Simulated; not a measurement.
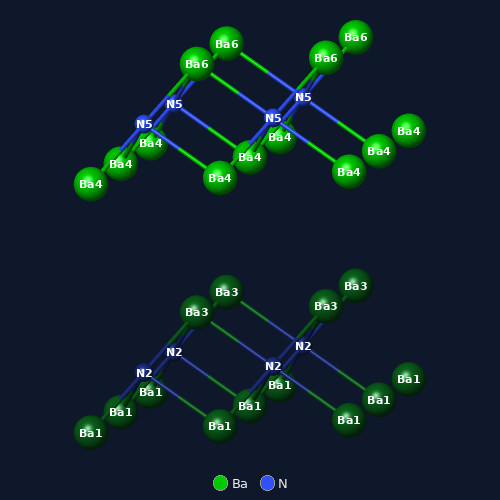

The system is a bilayer of two Ba₂N sheets (1T type) (6 atoms in the cell); the picture shows the reference structure; the lower layer is drawn fainter. The upper layer of a bilayer is slid along a line and lifted, both layers rigid. First axis: slide of the upper layer along the long diagonal of the hexagonal surface cell, from Ba4 above Ba3. Second axis: distance between the facing planes of atoms. Grid: 9 × 6 points. Points are written as (first, second). All energies are given in mJ/m² relative to the two layers apart. The runs have no spin polarisation; a magnetic state may lie lower. Theory: DFT PBE+D3(BJ), scalar-relativistic, plane waves, PAW. Settings: cutoff 420 eV, k-mesh 9×9×1, gaussian smearing 0.1 eV, no spin polarisation.

Its coordinates:

```xyz
6
Lattice="3.9313 0.0000 0.0000 -1.9657 3.4046 0.0000 0.0000 0.0000 23.5258" Properties=species:S:1:pos:R:3 pbc="T T T"
Ba    0.0000    0.0000    4.5000
N     1.9657    1.1349    6.0064
Ba    0.0000    2.2698    7.5129
Ba    3.9313    0.0000   11.8129
N     5.8970    1.1349   13.3193
Ba    3.9313    2.2698   14.8258
```

Range: slide of the upper layer along the long diagonal of the hexagonal surface cell from 0.00 to 6.05 Å; distance between the facing planes of atoms from 3.50 to 5.30 Å.

What will the energy surface look like?

Answer. The lowest grid point is at (4.54 Å, 4.30 Å), −807 mJ/m² from the two layers apart. The bottom of the well lies between grid points, at about (4.54 Å, 4.42 Å), about 4.2 mJ/m² lower on the interpolated surface. The highest grid point, (0.00 Å, 3.50 Å), lies 382 mJ/m² above the lowest. Round the minimum the two coordinates are nearly uncoupled.

| second ↓, first → | 0.00 | 0.76 | 1.51 | 2.27 | 3.03 | 3.78 | 4.54 | 5.30 | 6.05 |
| --- | --- | --- | --- | --- | --- | --- | --- | --- | --- |
| 5.30 | −666 | −667 | −668 | −669 | −668 | −669 | −669 | −669 | −667 |
| 4.70 | −783 | −785 | −789 | −791 | −790 | −791 | −793 | −790 | −785 |
| 4.30 | −787 | −791 | −799 | −802 | −801 | −804 | −807 | −802 | −792 |
| 4.02 | −729 | −734 | −745 | −749 | −749 | −754 | −761 | −751 | −735 |
| 3.77 | −618 | −624 | −637 | −641 | −641 | −652 | −666 | −649 | −625 |
| 3.50 | −425 | −433 | −449 | −451 | −450 | −475 | −505 | −472 | −433 |

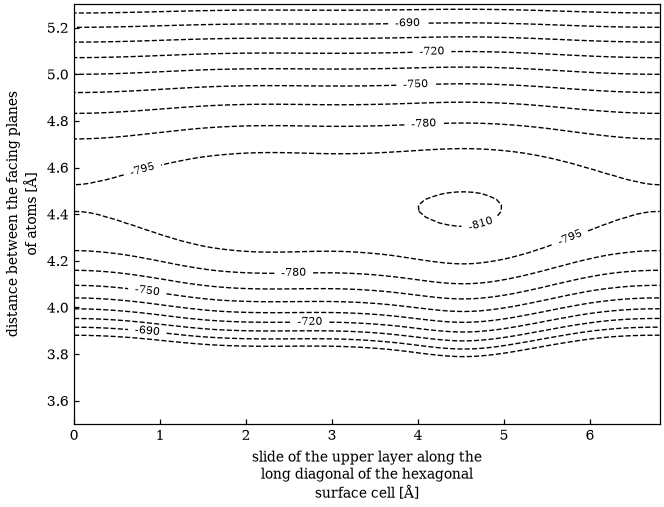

Drawn: contour lines labelled in mJ/m² (none above −675). Between grid points the surface is interpolated.

Time for the 54 points that were run: 15 min on 1 thread of Arm Neoverse V2, with other jobs on the host.
